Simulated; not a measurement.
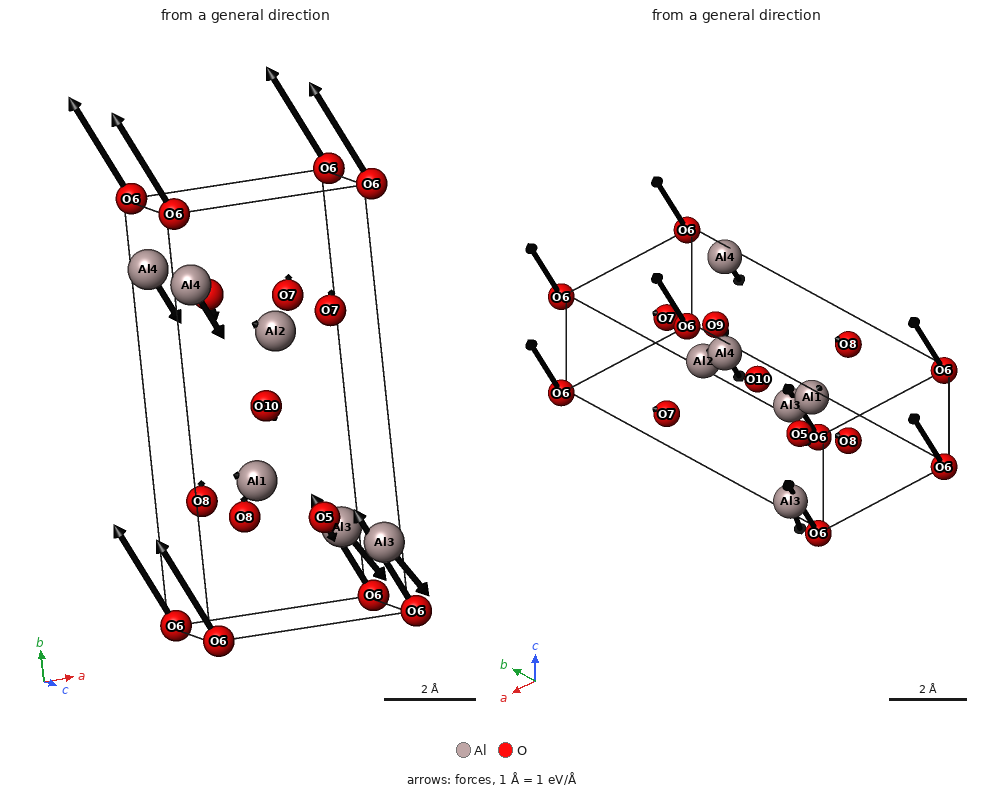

Drawn in the spheres-only manner and seen from two general directions. The simulation cell is drawn as a box. The arrows are the computed forces on the atoms.

System: Al2O3. Setup: unnamed code, DFT r2SCAN, scalar-relativistic, plane waves, PAW; a kinetic-energy cutoff of 500 eV, k-point mesh 6×4×8, Gaussian smearing of 0.05 eV, no spin polarisation.

Q: Does the picture show a structure at its energy minimum?

A: No. The atoms still feel forces of up to about 2.4 eV/Å, far above a usual threshold of 0.01 to 0.03 eV/Å.

Q: Identify the atom with the maximum force.

A: O6, about 2.4 eV/Å.

The cell started as a structure listed in the Materials Project. The cell was then strained or its atoms displaced on purpose. It was the input of a calculation with the program.

Cost: the r2SCAN single point behind this (10 atoms in its input) took 35 s of wall time on 2 threads of Arm Neoverse V2, with a peak memory of 0.71 GiB. The host was shared, so the time is rough. The program was a development build.
